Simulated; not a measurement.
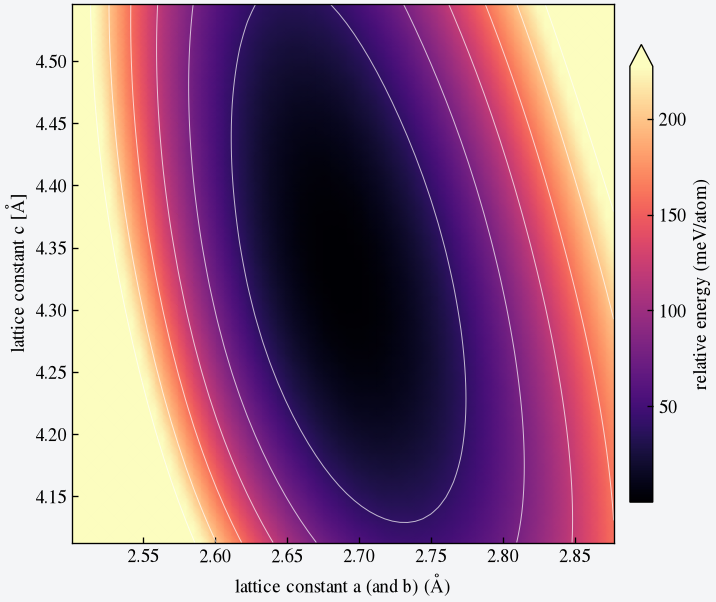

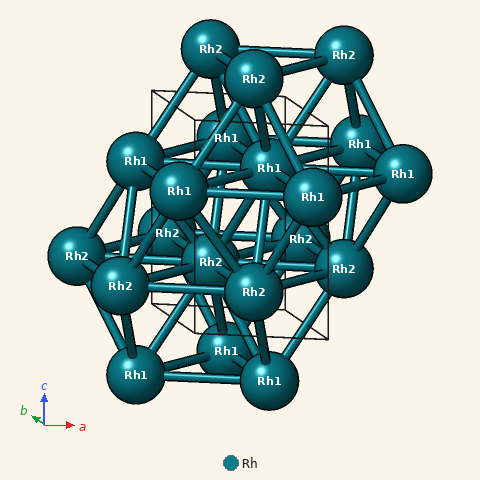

Energy landscape of Rh (P6_3/mmc, No. 194; 2 atoms in the cell). The energy is mapped over the lattice constants a and c of the conventional cell. Coordinates scanned: (1) lattice constant a (and b); (2) lattice constant c. Nothing is relaxed (symmetry fixes all fractional coordinates). The grid has 7 × 7 points. Points are written as (first, second). Energies: meV/atom, counted from the lowest grid point. These are results of DFT PBEsol, scalar-relativistic, plane waves, PAW, not measurements. Settings: cutoff 420 eV, k-mesh 18×18×10 in the order of the run's cell vectors, gaussian smearing 0.15 eV, no spin polarisation.

Drawn: a smooth colour map with a few white contour lines, one colour for all values above the top of the scale. Between grid points the surface is interpolated. The second picture is the structure at the lowest point

> Summarise what can be read from the map.

The lowest grid point is at (2.689 Å, 4.329 Å). It is the only kind of minimum in the scanned range. The highest grid point, (2.501 Å, 4.113 Å), lies 590 meV/atom above the lowest. Round the minimum the valley is somewhat tilted: raising lattice constant a (and b) shifts the best value of lattice constant c downwards (coupling k₁₂/√(k₁₁k₂₂) about 0.5).

Grid values (meV/atom):

```csv
"lattice constant c ↓, lattice constant a (and b) →",2.501,2.563,2.626,2.689,2.752,2.814,2.877
4.546,287,114,41,44,105,209,345
4.474,298,113,28,21,71,167,296
4.402,324,124,26,5,45,131,252
4.329,363,147,34,0,28,104,216
4.257,420,185,55,7,22,87,187
4.185,495,240,91,27,28,79,168
4.113,590,313,145,63,48,84,159
```

The input of one point:

```yaml
crystal:
  lattice:
    - [2.6888395124, 0.0, 0.0]
    - [-1.3444197562, 2.3286033244, 0.0]
    - [0.0, 0.0, 4.3293548531]
  atoms:
    - { symbol: Rh, position: [0.6666666667, 0.3333333333, 0.75] }
    - { symbol: Rh, position: [0.3333333333, 0.6666666667, 0.25] }
basis:
  ecutwfc: 420
kpoints:
  mp_grid: { grid: [18, 18, 10] }
hamiltonian:
  xc: pbesol
  pseudopotentials: { kind: paw, paw: { folder: soft_1 } }
scf:
  occupations: { method: gaussian, width: 0.15 }
output:
  forces: true
  stress: true
  eigenvalues: true
  write_density: true
  write_potential: true
  elf: true
  volumetric_format: npy
```

Time for the 49 points that were run: 9.1 min on 1 thread of Arm Neoverse N1 (shared host).
